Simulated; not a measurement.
**A point defect in Na3PS4: densities and their changes**

Supercell: a = 12.03 Å, b = 12.03 Å, c = 12.03 Å, α = 109.47°, β = 109.47°, γ = 109.47°.

All numbers below come from an electronic-structure code, DFT PBE, scalar-relativistic, plane waves, PAW.

Core electrons are frozen (PAW), so the maps are meaningful between the atoms, not at the nuclei.

## 1. The defect

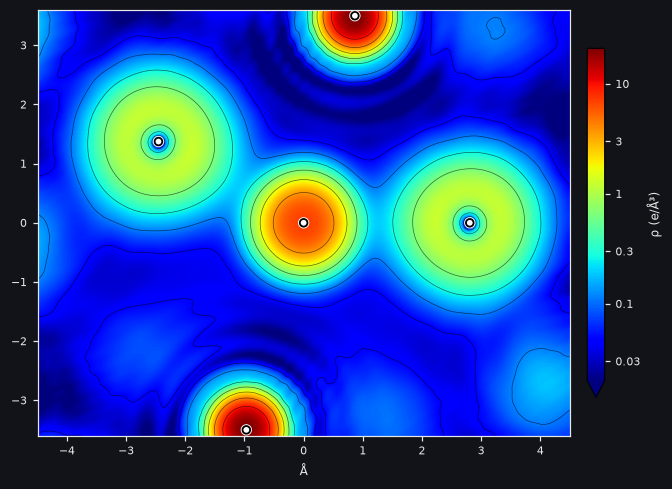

A point defect in Na3PS4, in a 64-site supercell (relaxed): valence pseudo-density, on a plane through the defect site (centre) and two of its neighbours; periodic copies of the defect may show near the edges. Circles mark nuclei.

Host space group I-43m; k mesh 1×1×1 (Γ alone, too coarse to place levels well against the band edges), Gaussian smearing of 0.05 eV; spin-polarised. The whole host distorts in the relaxation (its database cell isn't a minimum at this level), so more than the defect changes. The host cell comes from a database of computed structures, not from a measurement. The defect started at one place with small seeded moments; other sites and spin states weren't tried.

Q: Which defect is it: a sodium vacancy, Ca on a sodium site or interstitial H?

A: Ca on a sodium site: the site holds an atom whose density differs from that of its host twins. Counted by group (filled d shells left out), the cell holds 1 valence electron more than the perfect one, and no moment. The electron count is odd, yet no moment remains: both spins share partly filled bands (by smearing, or filled at some k-points only), which isn't shown to be the ground state.

## 2. States near the Fermi level

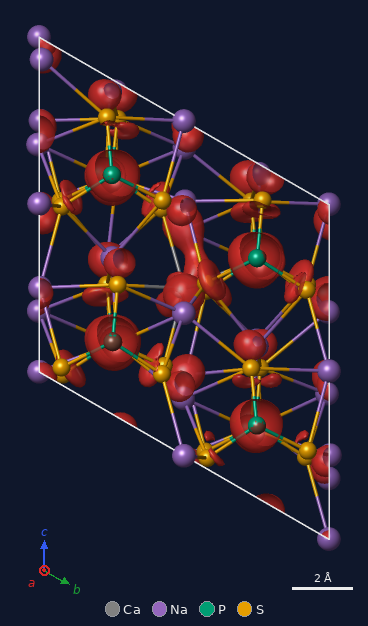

Ca on a sodium site in Na3PS4 (64-site supercell, relaxed). Density of the Kohn–Sham states between −0.03 and +0.03 eV from the Fermi level, scaled to one electron: red surface at 0.003 1/Å³, in the supercell (defect at the centre) seen along the a axis.

Q: Describe this state.

A: The summed density of these states is spread over much of the cell: about 20 % lies on the seven atoms within 3.0 Å of the site, out of 64.
- Shares are sums over atomic cells sized by the Bader volumes.
- Projected on a minimal set of atomic orbitals, a measure other than the cells, its character is S 3p (50 %), P 3s (35 %) and Na 3s (15 %).
- The window holds 2 spin-orbitals, partly filled.
- The perfect supercell's gap on this k mesh is 2.3 eV (semilocal functionals narrow gaps, and a coarse mesh can miss the band edges).
- The defect cell has no gap at its Fermi level, and these states belong to a host band.

## 3. Changing the charge

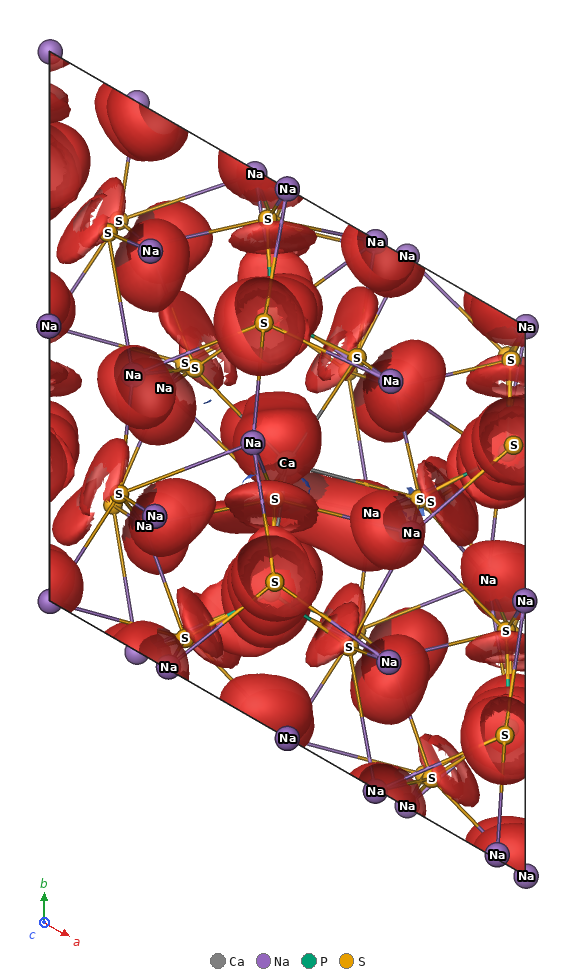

Ca on a sodium site in Na3PS4 (64-site supercell, charge −1 at the neutral defect's positions). Change of density from the neutral defect, for each electron added, positive where density is gained: red surfaces at +0.0015 and blue ones at −0.0015 1/Å³, in the supercell (defect at the centre) seen along the c axis (the regions close to the nuclei are left out). Cores are masked to 1.0 Å (Ca), 1.0 Å (Na), 0.8 Å (P) and 0.7 Å (S).

Host space group I-43m; k mesh 1×1×1 (Γ alone, too coarse to place levels well against the band edges), Gaussian smearing of 0.05 eV; spin-polarised; the charge is compensated by a uniform background, with no correction for the cell's size. The whole host distorts in the relaxation (its database cell isn't a minimum at this level), so more than the defect changes. The Ca atom has relaxed 0.5 Å away from where it was put; distances are from its end position. The host cell comes from a database of computed structures, not from a measurement. The defect started at one place with small seeded moments; other sites and spin states weren't tried.

Q: Does the defect hold the charge?

A: The map is the change of the whole density, so it holds the host's screening as well as the carrier: under 10 % of it stands above the even share that like atoms far from the site hold, and about 15 % lies on the seven atoms within 3.0 Å of the site, out of 64.
- Shares are sums over atomic cells sized by the Bader volumes.
- Neither charge state keeps a moment in this calculation; in the one with an odd electron count both spins share partly filled bands, which isn't shown to be the ground state.
- The neutral cell has no gap at its Fermi level: its highest electrons sit in a partly filled band, so moments needn't be whole; PBE's narrow gaps, its spreading of carriers and the small cell can add to this.

Cost: 5 timed runs behind this (inputs of 64 atoms) took 3.7 s to 2.1 min of wall time each (median 98 s), on 4 threads of Intel Xeon 6975P-C (Granite Rapids). Launch command: `dft run input.yaml --threads 4 --pin off --max-ram 10240MiB --backend cpu --events-out ev --progress --plain --runs-dir out`. The machines were shared with other jobs. The program was a development build.
